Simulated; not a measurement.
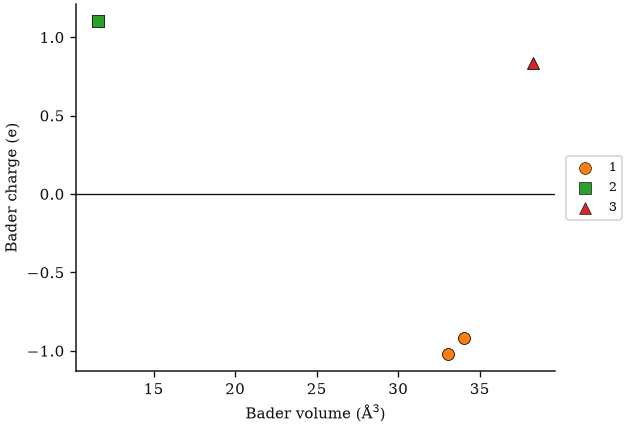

Bader charges of the atoms (positive: electrons lost), against the volumes of their basins.

System: CsFeS₂, space group Immm, 8 atoms in the cell, a database entry, rescaled.

DFT with r2SCAN, PAW plane waves, spin-polarised, 4×4×4 k mesh, 500 eV cutoff.

### Which number is which element?

1 is S; 2 is Fe; 3 is Cs. The Bader charges are Fe +1.10 e, Cs +0.84 e and S from −1.02 to −0.92 e.

The run behind this (8 atoms in its input) needed 7.2 min of wall time on one thread (processor not recorded). The program was a development build.
